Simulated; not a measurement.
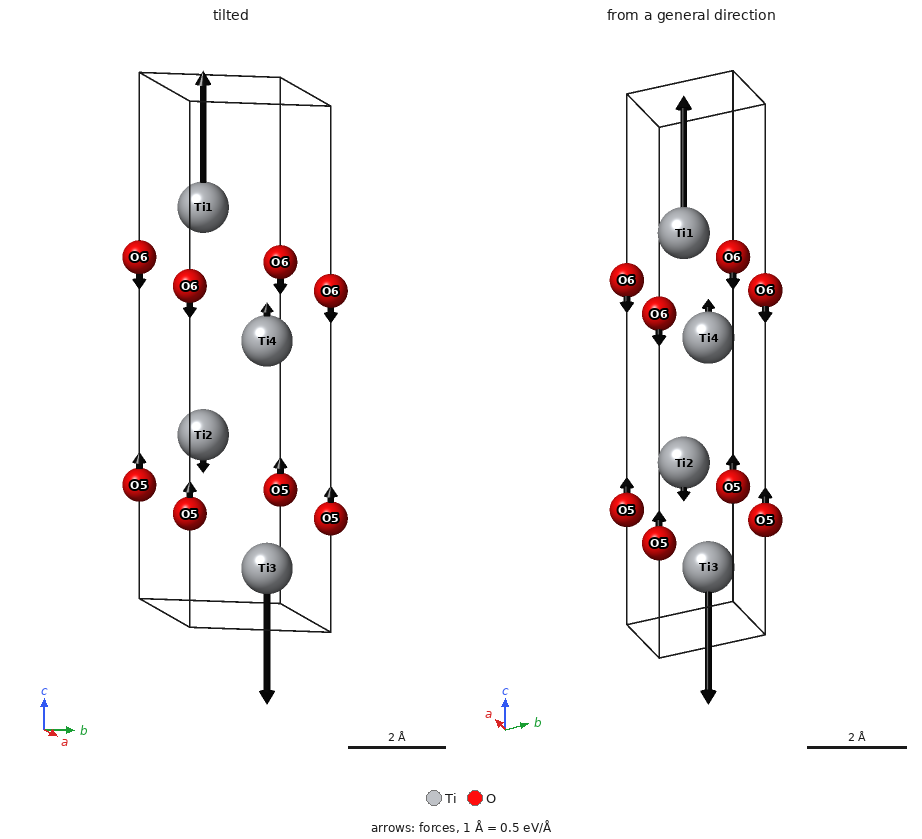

An orthographic spheres-only view of the structure, slightly off an axis and from a general direction. The lines enclose the simulation cell; boundary atoms appear with their images. The arrows are the computed forces on the atoms.

System: Ti$_{2}$O. The numbers come from DFT r2SCAN, scalar-relativistic, plane waves, PAW, using E_cut = 500 eV, an 18×18×5 sampling of the Brillouin zone, Gaussian smearing of 0.15 eV, no spin polarisation.

> Are the atoms in equilibrium?

No. The atoms still feel forces of up to about 1.2 eV/Å, far above a usual threshold of 0.01 to 0.03 eV/Å.

> Which atom carries the strongest force?

Ti1 and Ti3, about 1.2 eV/Å.

Provenance: a structure as deposited in the Crystallography Open Database. The crystal was then opened or pressed together across a cut. It went into a calculation with the program.

The r2SCAN single point behind this (6 atoms in its input) took 30 s on 2 threads of virtual AMD Turin (Zen 5), with a peak memory of 0.95 GiB. The host was shared, so the time is rough. The program was a development build.
